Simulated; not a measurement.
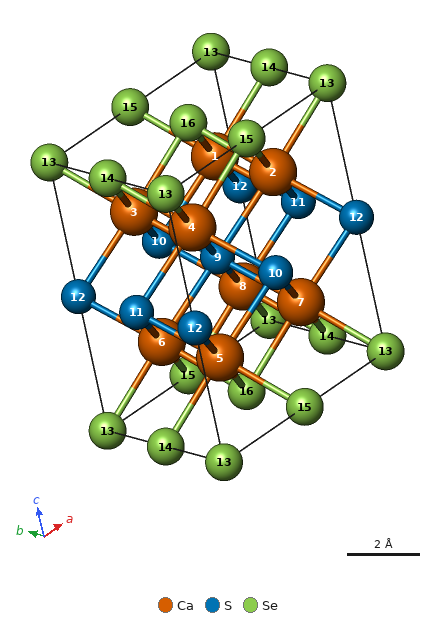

*The structure as given in the input (ball-and-stick view of the cell of the calculation, seen slightly off an axis; atoms are numbered from 1 in the order of the input). An atom can appear more than once, as a periodic image.*

**Ca₂SeS: single-point calculation**

Ca₂SeS (R-3m, 16 atoms in the cell), computed with DFT PBE, scalar-relativistic, plane waves, PAW, no spin polarisation.

The structure derives from a Materials Project entry. It belongs to a series of runs on one base structure; here: all 8 sites taken by Ca. Figures and captions count atoms from 1; the log counts them from 0 in places.

## The input
```yaml
crystal:
  lattice:
    - [4.1236953156, 7.1424498016, 0.0]
    - [8.2473906313, 0.0, 0.0]
    - [4.1236953156, 2.3808166005, -6.7431348254]
  atoms:
    - { symbol: Ca, position: [0.7530446019, 0.7530446019, 0.7408661942] }
    - { symbol: Ca, position: [0.7530446019, 0.2530446019, 0.7408661942] }
    - { symbol: Ca, position: [0.2530446019, 0.7530446019, 0.7408661942] }
    - { symbol: Ca, position: [0.2530446019, 0.2530446019, 0.7408661942] }
    - { symbol: Ca, position: [0.2469553981, 0.2469553981, 0.2591338058] }
    - { symbol: Ca, position: [0.2469553981, 0.7469553981, 0.2591338058] }
    - { symbol: Ca, position: [0.7469553981, 0.2469553981, 0.2591338058] }
    - { symbol: Ca, position: [0.7469553981, 0.7469553981, 0.2591338058] }
    - { symbol: S, position: [0.5, 0.5, 0.5] }
    - { symbol: S, position: [0.5, 0.0, 0.5] }
    - { symbol: S, position: [0.0, 0.5, 0.5] }
    - { symbol: S, position: [0.0, 0.0, 0.5] }
    - { symbol: Se, position: [0.0, 0.0, 1.0] }
    - { symbol: Se, position: [0.0, 0.5, 1.0] }
    - { symbol: Se, position: [0.5, 0.0, 0.0] }
    - { symbol: Se, position: [0.5, 0.5, 0.0] }
basis:
  ecutwfc: 420
kpoints:
  mp_grid: { grid: [3, 3, 4] }
hamiltonian:
  xc: pbe
scf:
  occupations: { method: gaussian, width: 0.05 }
output:
  forces: true
  stress: true
  eigenvalues: true
```

Run on 8 threads of AMD EPYC (Zen 5), 32 GiB of memory available, shared host.

Launched with:
```bash
dft run input.yaml --threads 8 --pin off --max-ram 14336MiB --backend cpu --events-out ev --progress --plain --runs-dir out
```

## Log
```
Warning: crystal.symmetry: narrowed to the stabiliser of the k-point mesh — unitary ops 48 → 16; excluded 32 operations that carry a point of the 3×3×4 mesh (shift [0, 0, 0]) off the mesh (the run samples exactly the mesh kpoints.mp_grid names, as under crystal.symmetry.detect: false, and its converged state has the mesh's symmetry, not the crystal's; ε∞, the Born charges and the force constants of a linear response (`dielectric:` by the response, `phonons.method: dfpt`) are averaged over those of the crystal's operations that the state keeps within a tolerance, where `mesh_tensors`, `unaveraged_element` or `gamma_mean_max_change_ev_ang2` stands beside them; a row that `dielectric.field_direction` solves alone is averaged likewise, with nothing beside; a Γ-centred mesh of equal divisions is mapped onto itself by every operation and keeps the whole group, as does a half-shifted one under kpoints.further_shifts: images)
Engine: dft, x86_64-unknown-linux-gnu
Pseudopotentials: kind: paw
Pseudopotential: Ca, paw, valence charge 10, recommended cutoff 420 eV (normal), Ca.paw
Pseudopotential: S, paw, valence charge 6, recommended cutoff 420 eV (normal), S.paw
Pseudopotential: Se, paw, valence charge 16, recommended cutoff 420 eV (normal), Se.paw
Functional definition: PBE
  parameter kappa = 0.804
  parameter beta = 0.06672455060314922
  exchange = pbe_x(kappa = kappa, mu = beta*pi^2/3)
  correlation = pbe_c(beta = beta)
Crystal: 16 atoms, lattice volume = 397.215 Å³
Basis set: ecut = 420 eV, 7799 PW (Γ), exchange–correlation on 120×120×120 points (8 copies of the dense FFT grid, shifted against one another)
Bands: 101, of which v1, the nominal top of the filled ones, is band 84 counted from 1 (83 counted from 0)
Symmetry: 16 space group operations
k-points: 14 of 36
Non-local potential: Ca, projectors of the file, l = 0: 3, l = 1: 2, l = 2: 2
Non-local potential: S, projectors of the file, l = 0: 2, l = 1: 2, l = 2: 2
Non-local potential: Se, projectors of the file, l = 0: 2, l = 1: 2, l = 2: 3, l = 3: 1
PAW form: soft (Blöchl's): semilocal exchange-correlation on the pseudo side does not see the compensation charge
PAW one-centre angular grid: Ca, 110 points (default); XC on 64 Gauss nodes
PAW one-centre angular grid: S, 110 points (default); XC on 64 Gauss nodes
PAW one-centre angular grid: Se, 590 points (default); XC on 64 Gauss nodes
Initial density: superposition of atomic densities (neutral atoms: chi_scale 0, normalization atom), corrected by the library's trained network
Initial wavefunctions: pseudopotential atomic-orbital guess
Functional: x = pbe(κ = 0.804, μ = 0.2195149727645171), c = pbe(β = 0.06672455060314922)
SCF iter   1: F=—  HF=-40052.938712 eV  |F-HF|=—  |Δ(HF+E_count)|=         —  Δρ=5.18e-4  dr2=1.54e-3  ethr=1.77e-3  ⟨swp⟩=13.9  Hψ=8382  notcnv=0  defer=12
preconditioner: auto → Resta (q_TF=auto, 2.364 Å⁻¹)  ε∞=4.2  [insulator: Δε(μ)=2.123 eV  Ē_g=8.348 eV  σ=0.050 eV  W_gap=1.00  n_scr=88 (ndim 8)  ℏωp=14.9 eV  f_vac=0.000  D(μ)=0.00/eV (n_scr^D=0)  ε∞_Penn≈4.2]
SCF iter   2: F=—  HF=-40052.939502 eV  |F-HF|=—  |Δ(HF+E_count)|=   7.90e-4  Δρ=3.11e-4  dr2=6.11e-4  ethr=9.18e-7  ⟨swp⟩=2.2  Hψ=2799  notcnv=0  defer=22
SCF iter   3: F=—  HF=-40052.939687 eV  |F-HF|=—  |Δ(HF+E_count)|=   1.85e-4  Δρ=1.26e-4  dr2=7.13e-5  ethr=3.64e-7  ⟨swp⟩=2.0  Hψ=2425  notcnv=0  defer=7
automatic band count: iteration 3 solves 97 bands in place of 101: the levels show a gap, and the empty bands left out lie too high to hold charge; the band table lists the bands solved (type scf.n_extra_bands for more)
SCF iter   4: F=—  HF=-40052.940135 eV  |F-HF|=—  |Δ(HF+E_count)|=   4.48e-4  Δρ=6.02e-5  dr2=1.86e-5  ethr=4.25e-8  ⟨swp⟩=2.0  Hψ=2425  notcnv=0  defer=7
SCF iter   5: F=—  HF=-40052.940139 eV  |F-HF|=—  |Δ(HF+E_count)|=   4.45e-6  Δρ=1.43e-5  dr2=1.61e-6  ethr=1.11e-8  ⟨swp⟩=2.0  Hψ=2425  notcnv=0  defer=7
SCF iter   6: F=—  HF=-40052.940140 eV  |F-HF|=—  |Δ(HF+E_count)|=   4.44e-7  Δρ=4.67e-6  dr2=1.47e-7  ethr=9.57e-10  ⟨swp⟩=2.0  Hψ=1697  notcnv=0  defer=7
SCF iter   7: F=-40052.940140 eV  HF=-40052.940140 eV  |F-HF|=2.11e-9  |Δ(HF+E_count)|=   6.56e-8  Δρ=9.02e-7  dr2=4.73e-9  ethr=5.95e-11  ⟨swp⟩=13.0  Hψ=5687  notcnv=0
SCF 1 converged in 7 iterations: F = -40052.940140 eV  dr2 = 4.73e-9
  greatest PAW one-centre occupation: 1.000 electrons in one spin orbital (limit 2), on the Se atom at site 15 (counted from 0), in its partial waves of l = 2
SCF converged after 7 iterations
Free energy (F): -40052.940140 eV
Harris-Foulkes:  -40052.940140 eV  (|F-HF|=2.11e-9)
Internal energy: -40052.940140 eV  (E = F + TS)
E sigma→0 (E₀):  -40052.940140 eV
Fermi energy:    7.558530 eV
--- Per-component energies (eV) ---
  E_band       = -2616.918995
  E_kinetic    = 3137.370340
  E_local      = -17180.541188  (includes V_loc(G=0)·N_el)
  E_nonlocal   = -1766.784173
  E_hartree    = 7488.346575
  E_xc         = -1915.928207
  E_vxc        = -2128.778778  (∫ρ·V_xc dr)
  E_paw        = -16910.427715  (= ΣΔE_a)
  E_vpaw       = 345.125835  (= ΣTr[D̂ρ^β])
  E_aug_tail   = -0.002464  (compensation charges beyond the density's cutoff)
  E_ewald      = -12904.973307
  E_smearing   = -0.000000  (= −TS)
  E_closure    = 0.000000  (closes the sum)
  Σ components = -40052.940140   (vs F -40052.940140, Δ=0.00e0)
--- Forces (eV/Å), atoms counted from 1 ---
  atom   1  Ca     0.00000018     0.00000011    -0.00053281
  atom   2  Ca     0.00000018     0.00000011    -0.00053281
  atom   3  Ca     0.00000018     0.00000011    -0.00053281
  atom   4  Ca     0.00000018     0.00000011    -0.00053281
  atom   5  Ca    -0.00000018    -0.00000011     0.00053281
  atom   6  Ca    -0.00000018    -0.00000011     0.00053281
  atom   7  Ca    -0.00000018    -0.00000011     0.00053281
  atom   8  Ca    -0.00000018    -0.00000011     0.00053281
  atom   9  S      0.00000000    -0.00000000    -0.00000000
  atom  10  S      0.00000000    -0.00000000    -0.00000000
  atom  11  S      0.00000000     0.00000000     0.00000000
  atom  12  S      0.00000000     0.00000000     0.00000000
  atom  13  Se     0.00000000     0.00000000     0.00000000
  atom  14  Se     0.00000000     0.00000000     0.00000000
  atom  15  Se    -0.00000000    -0.00000000    -0.00000000
  atom  16  Se    -0.00000000    -0.00000000     0.00000000
  max |Σ_I F_I| component: 4.34e-19 eV/Å
--- Stress (GPa, compression-positive) ---
        0.007754       0.000072      -0.000239
        0.000072       0.007671      -0.000138
       -0.000239      -0.000138      -0.002891
  P = ⅓ Tr σ = 0.0042 GPa (0.042 kbar)
--- Band table (eV; the first three rows and the last of 14) ---
  k-point 0: bands = ["-39.1979", "-39.1979", "-39.1979", "-39.1978", "-39.1978", "-39.1978", "-39.1978", "-39.1978", "-39.1951", "-39.1950", "-39.1950", "-39.1950", "-39.1887", "-39.1887", "-39.1887", "-39.1887", "-39.1887", "-39.1886", "-39.1886", "-39.1886", "-33.1513", "-33.1432", "-33.1432", "-33.1432", "-33.1430", "-33.1403", "-33.1403", "-33.1403", "-14.2642", "-14.2632", "-14.2632", "-14.2632", "-14.2292", "-14.2292", "-14.2292", "-14.1724", "-14.1724", "-14.1724", "-14.1722", "-14.1722", "-14.1722", "-14.1443", "-14.1443", "-14.1443", "-14.1442", "-14.1442", "-14.1436", "-14.1436", "-14.1436", "-14.1350", "-14.1342", "-14.1342", "-5.1202", "-4.5412", "-4.5412", "-4.5412", "-4.3915", "-4.3815", "-4.3815", "-4.3815", "3.2594", "3.2594", "3.2594", "3.2623", "4.0280", "4.0280", "4.0280", "5.1069", "5.1069", "5.1069", "5.1753", "5.1753", "5.2307", "5.2307", "5.2307", "5.5567", "5.5567", "5.5567", "5.6982", "5.6982", "5.6982", "6.3838", "6.4958", "6.4958", "8.6217", "8.6217", "8.6217", "10.0257", "10.3273", "10.3273", "10.3379", "10.8984", "10.8984", "11.2179", "11.2179", "11.2179", "11.2569"]
  k-point 1: bands = ["-39.1979", "-39.1979", "-39.1979", "-39.1978", "-39.1978", "-39.1978", "-39.1978", "-39.1978", "-39.1951", "-39.1950", "-39.1950", "-39.1950", "-39.1887", "-39.1887", "-39.1887", "-39.1887", "-39.1887", "-39.1886", "-39.1886", "-39.1886", "-33.1502", "-33.1441", "-33.1428", "-33.1428", "-33.1428", "-33.1407", "-33.1407", "-33.1407", "-14.2532", "-14.2532", "-14.2532", "-14.2463", "-14.2241", "-14.2241", "-14.2241", "-14.1784", "-14.1784", "-14.1784", "-14.1685", "-14.1685", "-14.1685", "-14.1538", "-14.1536", "-14.1536", "-14.1536", "-14.1475", "-14.1475", "-14.1475", "-14.1431", "-14.1431", "-14.1354", "-14.1354", "-5.0272", "-4.5265", "-4.5265", "-4.5265", "-4.5051", "-4.3978", "-4.3978", "-4.3978", "3.4470", "3.4470", "3.4470", "3.5993", "4.0628", "4.0628", "4.0628", "5.0462", "5.0462", "5.0462", "5.1213", "5.1213", "5.1213", "5.2494", "5.2494", "5.2494", "5.2746", "5.2746", "5.6763", "5.6763", "5.6763", "5.6878", "6.3008", "6.3008", "9.0573", "9.0573", "9.0573", "10.2697", "10.5366", "10.5366", "10.7208", "10.9505", "10.9505", "10.9505", "10.9847", "11.2922", "11.2922"]
  k-point 2: bands = ["-39.1979", "-39.1979", "-39.1979", "-39.1978", "-39.1978", "-39.1978", "-39.1978", "-39.1978", "-39.1951", "-39.1950", "-39.1950", "-39.1950", "-39.1887", "-39.1887", "-39.1887", "-39.1887", "-39.1887", "-39.1886", "-39.1886", "-39.1886", "-33.1484", "-33.1459", "-33.1420", "-33.1420", "-33.1420", "-33.1415", "-33.1415", "-33.1415", "-14.2353", "-14.2353", "-14.2353", "-14.2265", "-14.2265", "-14.2265", "-14.2107", "-14.1903", "-14.1782", "-14.1782", "-14.1782", "-14.1697", "-14.1697", "-14.1697", "-14.1614", "-14.1614", "-14.1614", "-14.1547", "-14.1547", "-14.1547", "-14.1414", "-14.1414", "-14.1371", "-14.1371", "-4.8431", "-4.7096", "-4.5067", "-4.5067", "-4.5067", "-4.4192", "-4.4192", "-4.4192", "3.8006", "3.8006", "3.8006", "3.9832", "3.9832", "3.9832", "4.4211", "4.5972", "4.7874", "4.7874", "4.7874", "4.9996", "4.9996", "4.9996", "5.1368", "5.1368", "5.1368", "5.4193", "5.4193", "5.6533", "5.6533", "5.6533", "6.0689", "6.0689", "9.8842", "9.8842", "9.8842", "10.1278", "10.1278", "10.1278", "10.3641", "10.4134", "10.9546", "10.9546", "11.2074", "11.2074", "12.1796"]
  k-point 13: bands = ["-39.1979", "-39.1979", "-39.1979", "-39.1979", "-39.1979", "-39.1978", "-39.1978", "-39.1978", "-39.1950", "-39.1950", "-39.1950", "-39.1950", "-39.1887", "-39.1887", "-39.1887", "-39.1886", "-39.1886", "-39.1886", "-39.1886", "-39.1886", "-33.1462", "-33.1462", "-33.1445", "-33.1430", "-33.1413", "-33.1413", "-33.1411", "-33.1411", "-14.2255", "-14.2255", "-14.2221", "-14.2205", "-14.2199", "-14.2149", "-14.2009", "-14.2009", "-14.1988", "-14.1882", "-14.1841", "-14.1841", "-14.1683", "-14.1600", "-14.1600", "-14.1593", "-14.1584", "-14.1579", "-14.1523", "-14.1522", "-14.1522", "-14.1495", "-14.1404", "-14.1404", "-4.7267", "-4.7267", "-4.6363", "-4.5289", "-4.4631", "-4.4357", "-4.4357", "-4.3827", "3.9600", "3.9736", "3.9736", "4.0228", "4.0425", "4.0985", "4.3298", "4.3298", "4.5223", "4.6652", "4.8737", "4.8737", "5.0572", "5.0572", "5.1079", "5.1844", "5.2760", "5.4515", "5.4637", "5.6587", "5.6587", "5.6604", "5.7245", "5.7245", "9.7941", "9.9437", "10.1818", "10.1818", "10.5594", "10.5594", "10.6135", "10.7953", "11.2236", "11.2236", "11.4750", "11.5240", "11.5240"]
```

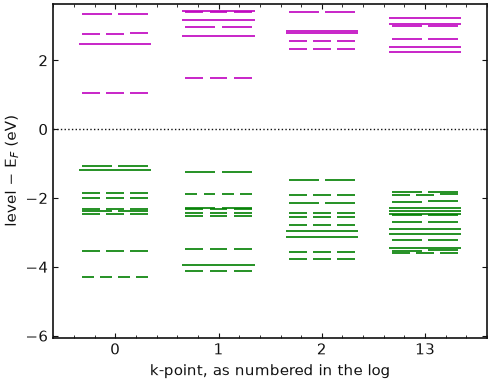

*Kohn–Sham levels near the Fermi level (dotted) at the few k-points that the log prints; levels within 0.02 eV of each other stand side by side.*

Among these points the highest filled and lowest empty levels are 2.13 eV apart, which is the gap on the mesh.

## Results in brief

| quantity | value |
| --- | --- |
| outcome | converged |
| space group (tolerance 0.01 Å) | R-3m (166) |
| electrons treated | 168 |
| free energy | −40052.9401 eV |
| Fermi energy | 7.559 eV |
| gap on the k-point mesh | 2.13 eV |
| pressure | 0.00 GPa |
| largest force (length of the vector) | 0.001 eV/Å |
| wall time | 2.5 s (CPU time 18 s) |
| peak memory | 2.1 GiB |

## Remarks

Warnings of the run: the k-point mesh lowers the symmetry that the run can use.
